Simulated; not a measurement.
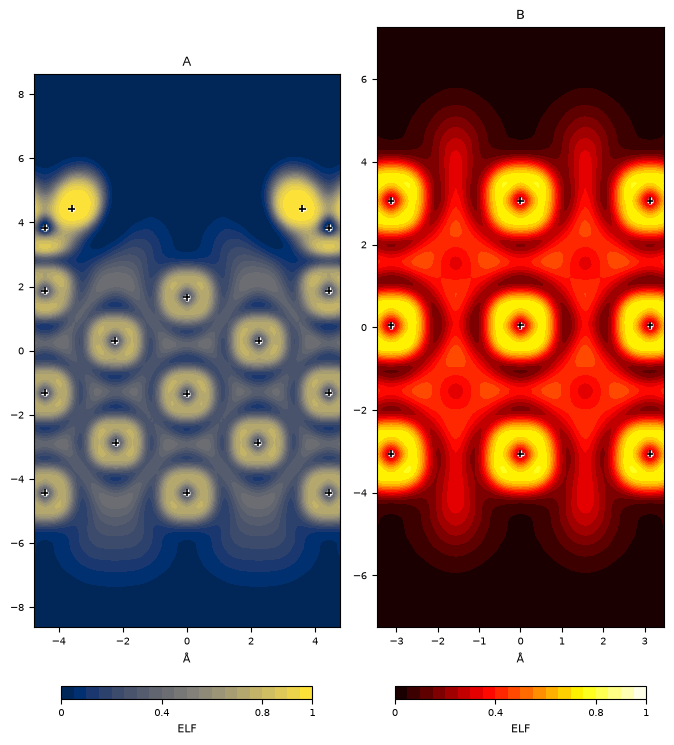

The electron localisation function of 2 systems, each on a plane through atoms (crosses mark nuclei in the plane).

Theory: DFT PBE+D3(BJ), scalar-relativistic, plane waves, PAW.

System 1: Mo₂₀H₂N (slab), the (110) plane of the calculation cell, a cut from vacuum to vacuum. Relaxed with some atoms held in place (force components of up to 1.0 eV/Å remain on those); computed without spin polarisation.

```xyz
23
Lattice="6.2604 0.0000 0.0000 0.0000 6.2604 0.0000 0.0000 0.0000 25.8743" Properties=species:S:1:pos:R:3 pbc="T T T"
Mo    1.5651    4.6953    8.5000
Mo    1.5651    1.5651    8.5000
Mo    4.6953    4.6953    8.5000
Mo    4.6953    1.5651    8.5000
Mo    3.1302    3.1302   10.0651
Mo    3.1302    0.0000   10.0651
Mo    0.0000    3.1302   10.0651
Mo    0.0000    0.0000   10.0651
Mo    4.6953    1.5651   11.6163
Mo    4.6953    4.6953   11.6036
Mo    1.5651    1.5651   11.6038
Mo    1.5651    4.6953   11.5818
Mo    6.2358    0.0246   13.2394
Mo    0.0237    3.1541   13.2199
Mo    3.1066    6.2366   13.2199
Mo    3.1548    3.1056   13.2394
Mo    1.5651    4.6953   14.6042
Mo    1.5651    1.5651   14.6107
Mo    4.6953    4.6953   14.6107
Mo    4.6953    1.5651   14.7965
N     4.6953    1.5651   16.7720
H     4.1035    2.1537   17.3593
H     5.2871    0.9765   17.3593
```

System 2: Mo (slab), the (100) plane of the calculation cell, a cut from vacuum to vacuum. Relaxed with some atoms held in place (force components of up to 0.9 eV/Å remain on those); computed without spin polarisation.

```
CELL_PARAMETERS angstrom
6.26043 0.00000 0.00000
0.00000 6.26043 0.00000
0.00000 0.00000 23.26043
ATOMIC_POSITIONS crystal
Mo 0.25000 0.75000 0.36543
Mo 0.25000 0.25000 0.36543
Mo 0.75000 0.75000 0.36543
Mo 0.75000 0.25000 0.36543
Mo 0.50000 0.50000 0.43271
Mo 0.50000 0.00000 0.43271
Mo 0.00000 0.50000 0.43271
Mo 0.00000 0.00000 0.43271
Mo 0.75000 0.25000 0.49869
Mo 0.75000 0.75000 0.49869
Mo 0.25000 0.25000 0.49869
Mo 0.25000 0.75000 0.49869
Mo 0.00000 0.00000 0.56877
Mo 0.00000 0.50000 0.56877
Mo 0.50000 0.00000 0.56877
Mo 0.50000 0.50000 0.56877
Mo 0.25000 0.75000 0.62814
Mo 0.25000 0.25000 0.62814
Mo 0.75000 0.75000 0.62814
Mo 0.75000 0.25000 0.62814
```

### Which map belongs to which system?

Panel A is system 1, Mo₂₀H₂N: the plane holds Mo, N and H. N–H (1.02 Å): the ELF climbs to about 1 towards the hydrogen, as it does in any bond to H (a covalent bond by its length). Panel B is system 2, Mo: the plane holds Mo.

Time and hardware: of two timed runs behind this (PBE+D3(BJ) relaxation; inputs of 20 to 23 atoms), the shorter needed 79 s of wall time and the longer 5 min, on 4 threads of Intel Xeon 6975P-C (Granite Rapids). Launch command: `dft run input.yaml --threads 4 --pin off --max-ram 10240MiB --backend cpu --events-out ev --progress --plain --runs-dir out`. The hosts were shared, so the times are rough. The program was a development build.
